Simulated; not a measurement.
## Ti$_{8}$HO$_{16}$ (charge +1): nudged elastic band (part 3 of 3)

Ti$_{8}$HO$_{16}$ (defect cell, 25 atoms in the cell, total charge +1); DFT PBE, scalar-relativistic, plane waves, PAW, no spin polarisation; cutoff 420 eV, 3×3×3 k-mesh, Gaussian smearing of 0.02 eV. The structure derives from an entry of the Crystallography Open Database.

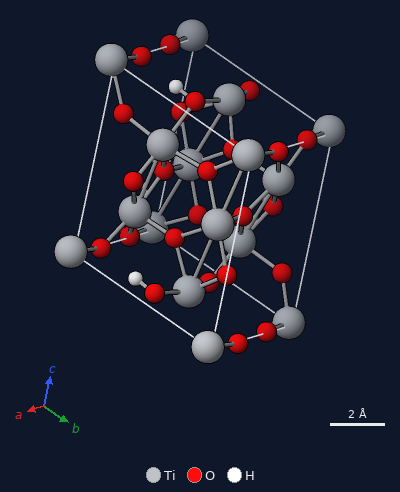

The input geometry (ball-and-stick view of the cell of the calculation, seen slightly off an axis). An atom can appear more than once, as a periodic image.

## Output, continued
```
--- NEB band (7 images, 9 band iterations, 410 SCF iterations) ---
  forward barrier  = 0.412002 eV
  backward barrier = 0.412002 eV
  lagrangian_above_aufbau_ev (what the smearing adds, to first order; not taken off the barriers): saddle image -0.000000 eV, end points -0.000000 and -0.000000 eV
  climbing image's point = of an order that was not read
  energies are F+E_penalty+E_count in eV, relative to image 0
  image     s (Å)  Δ vs image 0  max|band force component| (eV/Å)
      0    0.0000      0.000000                                 —
      1    0.2485      0.033857                          3.830e-2
      2    0.4972      0.190460                          2.594e-2
  *   3    0.7457      0.412002                          8.988e-3
      4    0.9943      0.190460                          2.595e-2
      5    1.2430      0.033857                          3.830e-2
      6    1.4915     -0.000000                                 —
  climbing-image geometry (image 3):
  cell:  # Å, volume = 255.6052 Å³
    - [-4.6432750091, -4.6432750091, 0.0]
    - [-4.6432750091, 4.6432750091, 0.0]
    - [4.6432750091, 0.0, -5.9277640437]
  atoms:
    - { symbol: Ti, position: [0.24999999227225533, 0.24999998239072743, 0.49999999107124926] }
    - { symbol: Ti, position: [1.0117102656148542, -0.027928704455677765, 4.04338388944255e-6] }
    - { symbol: Ti, position: [0.749999996890963, 0.7500000059580243, 0.500000013143716] }
    - { symbol: Ti, position: [0.48828974634951283, 0.5279287219214177, -4.036253137297912e-6] }
    - { symbol: Ti, position: [0.13378448656609213, 0.6063291708447954, 0.2560714716784715] }
    - { symbol: Ti, position: [0.8776619876579985, 0.35024415446144797, 0.7439267202719287] }
    - { symbol: Ti, position: [0.6223380140802394, 0.14975583190677458, 0.2560732650934734] }
    - { symbol: Ti, position: [0.3662155230511515, 0.8936708168226701, 0.7439285516936976] }
    - { symbol: O, position: [0.444629475497367, 0.7621685790764137, 0.5008878601459883] }
    - { symbol: O, position: [0.18835476591016478, 0.513020916717806, -4.203042261483923e-6] }
    - { symbol: O, position: [0.9437409122375988, 0.2612833365897234, 0.4991151567337644] }
    - { symbol: O, position: [0.7089431971661088, 0.06328073097966434, 5.997317409669549e-6] }
    - { symbol: O, position: [0.10867507557183369, 0.9258121232098028, 0.2478970344417731] }
    - { symbol: O, position: [0.860778747023824, 0.6779257231301488, 0.7521052234804143] }
    - { symbol: O, position: [0.6068647336627375, 0.43509444326848506, 0.25443436660519836] }
    - { symbol: O, position: [0.352430901336937, 0.18066082253782006, 0.7455621291732368] }
    - { symbol: O, position: [0.05537055554483425, 0.7378314368082703, 0.499112180774498] }
    - { symbol: O, position: [0.7910567408237876, 0.4367192658934233, -6.0041738281981595e-6] }
    - { symbol: O, position: [0.5562590725909342, 0.23871664226502293, 0.5008847979639754] }
    - { symbol: O, position: [0.3116452822031663, -0.013020912155615388, 4.202794755859453e-6] }
    - { symbol: O, position: [0.14756910284989183, 0.3193391744610463, 0.25443787472786056] }
    - { symbol: O, position: [0.8931352613847672, 0.0649055519370943, 0.7455656119578925] }
    - { symbol: O, position: [0.6392212555958361, 0.8220742834925394, 0.2478947719627287] }
    - { symbol: O, position: [0.3913249397061489, 0.5741878935411414, 0.7521029831813352] }
    - { symbol: H, position: [0.7499999684109961, 0.25000000839703407, 0.9999999958719709] }
```

## The last band as extended XYZ (Å, eV, eV/Å)
```
25
Lattice="-4.6433 -4.6433 0.0000 -4.6433 4.6433 0.0000 4.6433 0.0000 -5.9278" Properties=species:S:1:pos:R:3:forces:R:3 image=0 energy=-29135.75139
Ti   -0.0820   -0.0243   -2.9635    0.0023  -0.0088   0.0107
Ti   -4.5394   -4.7665   -0.0046    0.0059  -0.0054  -0.0029
Ti   -4.7280   -0.0173   -2.9730    0.0052  -0.0109  -0.0045
Ti   -4.6562    0.2278   -0.0037   -0.0053   0.0091   0.0022
Ti   -2.3385    2.2175   -1.5853    0.0011  -0.0021  -0.0026
Ti   -2.3461   -2.4198   -4.3433    0.0017  -0.0065   0.0019
Ti   -2.4160   -2.2087   -1.4535    0.0082  -0.0009   0.0022
Ti   -2.4097    2.4333   -4.4748    0.0051  -0.0044   0.0013
O    -3.2339    1.4268   -2.9851    0.0023   0.0016  -0.0025
O    -3.2135    1.4716    0.0000    0.0059   0.0025  -0.0024
O    -3.2360   -3.2141   -2.9423    0.0023  -0.0004   0.0018
O    -3.3003   -3.1614    0.0011   -0.0142  -0.0007  -0.0007
O    -3.6749    3.7372   -1.4734   -0.0002   0.0081  -0.0076
O    -3.6763   -0.9050   -4.4548   -0.0016   0.0088   0.0092
O    -3.6957   -0.8518   -1.4829    0.0003   0.0072  -0.0069
O     0.9489   -0.8526   -4.4418    0.0021   0.0040   0.0051
O    -1.3876    3.1981   -2.9612   -0.0025   0.0011  -0.0023
O    -5.8302   -1.5254    0.0014   -0.0127   0.0006  -0.0002
O    -1.3896   -1.4435   -2.9657   -0.0016  -0.0004  -0.0007
O    -1.3795   -1.4502    0.0000   -0.0055   0.0063   0.0012
O    -0.9144    0.8654   -1.4830    0.0014  -0.0019  -0.0040
O    -0.9166   -3.7763   -4.4430    0.0034  -0.0028   0.0026
O    -5.5651    0.8899   -1.4894    0.0001   0.0006  -0.0037
O    -0.9205    0.8893   -4.4394   -0.0008  -0.0001   0.0038
H    -0.4107   -2.1367   -5.9226   -0.0029  -0.0044  -0.0010
25
Lattice="-4.6433 -4.6433 0.0000 -4.6433 4.6433 0.0000 4.6433 0.0000 -5.9278" Properties=species:S:1:pos:R:3:forces:R:3 image=1 energy=-29135.71754
Ti   -0.0610   -0.0329   -2.9610   -0.0170  -0.0334  -0.0216
Ti   -4.5338   -4.7906   -0.0010    0.0040   0.0252   0.0028
Ti   -4.7049   -0.0317   -2.9689   -0.0156  -0.0332   0.0248
Ti   -4.6801    0.2388   -0.0008    0.0160  -0.0041  -0.0031
Ti   -2.3042    2.1940   -1.5756   -0.0496   0.0013  -0.0346
Ti   -2.3058   -2.4479   -4.3524   -0.0458  -0.0008   0.0319
Ti   -2.4190   -2.2057   -1.4625    0.0152  -0.0280   0.0471
Ti   -2.4181    2.4372   -4.4655    0.0171  -0.0315  -0.0448
O    -3.2640    1.4595   -2.9798    0.0303  -0.0179   0.0016
O    -3.2424    1.5085    0.0000    0.0188  -0.0147  -0.0022
O    -3.2641   -3.1833   -2.9482    0.0249  -0.0219  -0.0006
O    -3.3760   -3.1085   -0.0001    0.1387  -0.0700   0.0014
O    -3.6564    3.7719   -1.4735    0.0271  -0.0567  -0.0386
O    -3.6566   -0.8712   -4.4544    0.0253  -0.0548   0.0351
O    -3.6671   -0.8162   -1.4935   -0.0413   0.0082   0.0239
O     0.9766   -0.8165   -4.4341   -0.0437   0.0103  -0.0229
O    -1.3673    3.1763   -2.9593   -0.0026   0.0082   0.0002
O    -5.7568   -1.5789    0.0001   -0.0868   0.0881  -0.0001
O    -1.3675   -1.4668   -2.9684   -0.0001   0.0121  -0.0007
O    -1.3685   -1.4793   -0.0001    0.0064   0.0243   0.0011
O    -0.9522    0.8303   -1.4910    0.0262   0.0450  -0.0037
O    -0.9528   -3.8126   -4.4364    0.0272   0.0446   0.0009
O    -5.6035    0.8624   -1.4861    0.0522   0.0057   0.0061
O    -0.9599    0.8622   -4.4420    0.0520   0.0055  -0.0040
H    -0.3045   -2.1665   -5.9273   -0.1789   0.0883   0.0001
25
Lattice="-4.6433 -4.6433 0.0000 -4.6433 4.6433 0.0000 4.6433 0.0000 -5.9278" Properties=species:S:1:pos:R:3:forces:R:3 image=2 energy=-29135.56093
Ti   -0.0236   -0.0156   -2.9632   -0.0753  -0.0931  -0.0130
Ti   -4.5510   -4.8055   -0.0002    0.0693   0.0945   0.0008
Ti   -4.6669   -0.0155   -2.9650   -0.0734  -0.0940   0.0151
Ti   -4.7000    0.2166   -0.0001    0.1062   0.0985  -0.0016
Ti   -2.2713    2.1899   -1.5513   -0.0882  -0.0327  -0.1453
Ti   -2.2712   -2.4532   -4.3766   -0.0894  -0.0316   0.1449
Ti   -2.4121   -2.2025   -1.4850   -0.0353  -0.0467   0.1416
Ti   -2.4117    2.4409   -4.4429   -0.0352  -0.0480  -0.1409
O    -3.2771    1.4726   -2.9707    0.0267  -0.0143   0.0071
O    -3.2543    1.5149    0.0000    0.0346   0.0254  -0.0005
O    -3.2770   -3.1707   -2.9572    0.0252  -0.0156  -0.0071
O    -3.4793   -3.0499   -0.0001    0.4580  -0.2260   0.0005
O    -3.6529    3.7893   -1.4706    0.0368  -0.0542  -0.0240
O    -3.6530   -0.8540   -4.4573    0.0361  -0.0535   0.0229
O    -3.6585   -0.7994   -1.5043   -0.0076  -0.0032   0.0172
O     0.9848   -0.7995   -4.4235   -0.0081  -0.0025  -0.0173
O    -1.3653    3.1704   -2.9570    0.0151  -0.0038   0.0095
O    -5.6850   -1.6408    0.0000    0.0768   0.0070   0.0000
O    -1.3652   -1.4729   -2.9709    0.0160  -0.0027  -0.0097
O    -1.3790   -1.4956   -0.0001    0.0371   0.0363   0.0004
O    -0.9792    0.8066   -1.5029    0.0386   0.0390   0.0121
O    -0.9793   -3.8366   -4.4249    0.0387   0.0391  -0.0133
O    -5.6275    0.8496   -1.4741    0.0429  -0.0065  -0.0147
O    -0.9842    0.8496   -4.4539    0.0430  -0.0068   0.0156
H    -0.1680   -2.2264   -5.9278   -0.6886   0.3954  -0.0001
25
Lattice="-4.6433 -4.6433 0.0000 -4.6433 4.6433 0.0000 4.6433 0.0000 -5.9278" Properties=species:S:1:pos:R:3:forces:R:3 image=3 energy=-29135.33939
Ti    0.0000    0.0000   -2.9639    0.0000   0.0000   0.0000
Ti   -4.5679   -4.8273    0.0000   -0.0053   0.0090   0.0001
Ti   -4.6433    0.0000   -2.9639    0.0000   0.0000   0.0000
Ti   -4.7186    0.1841    0.0000    0.0053  -0.0090  -0.0001
Ti   -2.2475    2.1942   -1.5179   -0.0035  -0.0070   0.0047
Ti   -2.2473   -2.4489   -4.4098   -0.0043  -0.0070  -0.0048
Ti   -2.3960   -2.1943   -1.5179    0.0043   0.0070   0.0048
Ti   -2.3957    2.4491   -4.4098    0.0035   0.0070  -0.0047
O    -3.2777    1.4744   -2.9691    0.0021  -0.0012   0.0028
O    -3.2567    1.5075    0.0000    0.0028   0.0053  -0.0001
O    -3.2777   -3.1688   -2.9586    0.0019  -0.0014  -0.0030
O    -3.5856   -2.9980    0.0000    0.0064  -0.0065   0.0001
O    -3.6524    3.7942   -1.4695    0.0020  -0.0046  -0.0045
O    -3.6524   -0.8490   -4.4583    0.0023  -0.0049   0.0045
O    -3.6567   -0.7976   -1.5082   -0.0024   0.0002  -0.0009
O     0.9866   -0.7976   -4.4195   -0.0022   0.0001   0.0008
O    -1.3655    3.1689   -2.9586   -0.0021   0.0012  -0.0028
O    -5.7009   -1.6453    0.0000   -0.0064   0.0065  -0.0001
O    -1.3655   -1.4744   -2.9691   -0.0019   0.0014   0.0030
O    -1.3866   -1.5075    0.0000   -0.0028  -0.0053   0.0001
O    -0.9866    0.7976   -1.5082    0.0022  -0.0001  -0.0008
O    -0.9866   -3.8457   -4.4195    0.0024  -0.0002   0.0009
O    -5.6342    0.8490   -1.4695   -0.0023   0.0049  -0.0045
O    -0.9909    0.8491   -4.4583   -0.0020   0.0046   0.0045
H     0.0000   -2.3216   -5.9278    0.0000   0.0000   0.0000
25
Lattice="-4.6433 -4.6433 0.0000 -4.6433 4.6433 0.0000 4.6433 0.0000 -5.9278" Properties=species:S:1:pos:R:3:forces:R:3 image=4 energy=-29135.56093
Ti    0.0236    0.0156   -2.9646    0.0753   0.0931   0.0130
Ti   -4.5865   -4.8598    0.0001   -0.1062  -0.0985   0.0016
Ti   -4.6196    0.0155   -2.9628    0.0734   0.0940  -0.0151
Ti   -4.7356    0.1622    0.0002   -0.0693  -0.0945  -0.0008
Ti   -2.2316    2.2024   -1.4849    0.0352   0.0480   0.1409
Ti   -2.2312   -2.4407   -4.4427    0.0353   0.0468  -0.1416
Ti   -2.3721   -2.1901   -1.5511    0.0894   0.0316  -0.1449
Ti   -2.3719    2.4533   -4.3765    0.0882   0.0327   0.1453
O    -3.2780    1.4729   -2.9708   -0.0151   0.0038  -0.0095
O    -3.2643    1.4956    0.0001   -0.0371  -0.0363  -0.0004
O    -3.2780   -3.1704   -2.9569   -0.0160   0.0027   0.0097
O    -3.6015   -3.0025    0.0000   -0.0768  -0.0070   0.0000
O    -3.6590    3.7937   -1.4739   -0.0430   0.0068  -0.0156
O    -3.6590   -0.8496   -4.4537   -0.0429   0.0065   0.0147
O    -3.6640   -0.8066   -1.5029   -0.0387  -0.0391   0.0133
O     0.9792   -0.8066   -4.4248   -0.0386  -0.0390  -0.0121
O    -1.3662    3.1707   -2.9570   -0.0267   0.0143  -0.0071
O    -5.8073   -1.5934    0.0001   -0.4580   0.2260  -0.0005
O    -1.3662   -1.4726   -2.9705   -0.0252   0.0156   0.0071
O    -1.3890   -1.5149    0.0000   -0.0346  -0.0254   0.0005
O    -0.9848    0.7995   -1.5043    0.0081   0.0024   0.0173
O    -0.9847   -3.8439   -4.4234    0.0076   0.0032  -0.0172
O    -5.6336    0.8540   -1.4705   -0.0361   0.0535  -0.0229
O    -0.9903    0.8540   -4.4571   -0.0368   0.0542   0.0240
H     0.1680   -2.4169   -5.9277    0.6886  -0.3954   0.0001
25
Lattice="-4.6433 -4.6433 0.0000 -4.6433 4.6433 0.0000 4.6433 0.0000 -5.9278" Properties=species:S:1:pos:R:3:forces:R:3 image=5 energy=-29135.71754
Ti    0.0610    0.0329   -2.9668    0.0170   0.0334   0.0216
Ti   -4.6064   -4.8821    0.0008   -0.0160   0.0041   0.0031
Ti   -4.5817    0.0317   -2.9589    0.0156   0.0332  -0.0248
Ti   -4.7527    0.1473    0.0010   -0.0040  -0.0252  -0.0028
Ti   -2.2252    2.2060   -1.4623   -0.0171   0.0315   0.0448
Ti   -2.2243   -2.4375   -4.4652   -0.0152   0.0280  -0.0471
Ti   -2.3375   -2.1954   -1.5754    0.0458   0.0008  -0.0319
Ti   -2.3390    2.4492   -4.3521    0.0496  -0.0013   0.0346
O    -3.2759    1.4670   -2.9684    0.0026  -0.0082  -0.0002
O    -3.2747    1.4793    0.0001   -0.0064  -0.0243  -0.0011
O    -3.2757   -3.1765   -2.9593    0.0001  -0.0121   0.0007
O    -3.5297   -3.0644   -0.0001    0.0867  -0.0881   0.0001
O    -3.6834    3.7810   -1.4857   -0.0520  -0.0055   0.0040
O    -3.6831   -0.8624   -4.4416   -0.0522  -0.0057  -0.0061
O    -3.6905   -0.8307   -1.4913   -0.0272  -0.0446  -0.0009
O     0.9522   -0.8303   -4.4368   -0.0262  -0.0450   0.0037
O    -1.3793    3.1837   -2.9480   -0.0303   0.0179  -0.0016
O    -5.9106   -1.5348    0.0001   -0.1387   0.0700  -0.0014
O    -1.3792   -1.4600   -2.9796   -0.0249   0.0219   0.0006
O    -1.4009   -1.5085    0.0000   -0.0188   0.0147   0.0022
O    -0.9766    0.8165   -1.4937    0.0437  -0.0103   0.0229
O    -0.9762   -3.8270   -4.4343    0.0413  -0.0082  -0.0239
O    -5.6300    0.8712   -1.4734   -0.0253   0.0548  -0.0351
O    -0.9869    0.8713   -4.4543   -0.0271   0.0567   0.0386
H     0.3045   -2.4768   -5.9283    0.1789  -0.0883  -0.0001
25
Lattice="-4.6433 -4.6433 0.0000 -4.6433 4.6433 0.0000 4.6433 0.0000 -5.9278" Properties=species:S:1:pos:R:3:forces:R:3 image=6 energy=-29135.75139
Ti    0.0820    0.0243   -2.9643   -0.0023   0.0088  -0.0107
Ti   -4.6303   -4.8711    0.0037    0.0053  -0.0091  -0.0022
Ti   -4.5585    0.0173   -2.9548   -0.0052   0.0109   0.0045
Ti   -4.7472    0.1232    0.0046   -0.0059   0.0054   0.0029
Ti   -2.2336    2.2099   -1.4529   -0.0051   0.0044  -0.0013
Ti   -2.2273   -2.4345   -4.4743   -0.0082   0.0009  -0.0022
Ti   -2.2972   -2.2235   -1.5844   -0.0017   0.0065  -0.0019
Ti   -2.3047    2.4258   -4.3425   -0.0011   0.0021   0.0026
O    -3.2556    1.4452   -2.9666    0.0025  -0.0011   0.0023
O    -3.2638    1.4502    0.0000    0.0055  -0.0063  -0.0012
O    -3.2537   -3.1998   -2.9621    0.0016   0.0004   0.0007
O    -3.4563   -3.1179   -0.0014    0.0127  -0.0006   0.0002
O    -3.7228    3.7540   -1.4883    0.0008   0.0001  -0.0038
O    -3.7214   -0.8899   -4.4383   -0.0001  -0.0006   0.0037
O    -3.7267   -0.8670   -1.4848   -0.0034   0.0028  -0.0026
O     0.9144   -0.8654   -4.4448   -0.0014   0.0019   0.0040
O    -1.4094    3.2165   -2.9427   -0.0023  -0.0016   0.0025
O    -5.9862   -1.4819   -0.0011    0.0142   0.0007   0.0007
O    -1.4073   -1.4292   -2.9855   -0.0023   0.0004  -0.0018
O    -1.4297   -1.4716    0.0000   -0.0059  -0.0025   0.0024
O    -0.9489    0.8526   -1.4860   -0.0021  -0.0040  -0.0051
O    -0.9476   -3.7915   -4.4448   -0.0003  -0.0072   0.0069
O    -5.6102    0.9050   -1.4730    0.0016  -0.0088  -0.0092
O    -0.9683    0.9061   -4.4544    0.0002  -0.0081   0.0076
H     0.4107   -2.5066   -5.9329    0.0029   0.0044   0.0010
```

Run time: a run of the PBE path search behind this (25 atoms in its input) needed 38 min of wall time on 4 threads of Arm Neoverse N1, with a peak memory of 2.6 GiB. Launch command: `dft run input.yaml --threads 4 --pin off --max-ram 10240MiB --backend cpu --events-out ev --progress --plain --runs-dir out`. The host was shared, and the program was a development build.
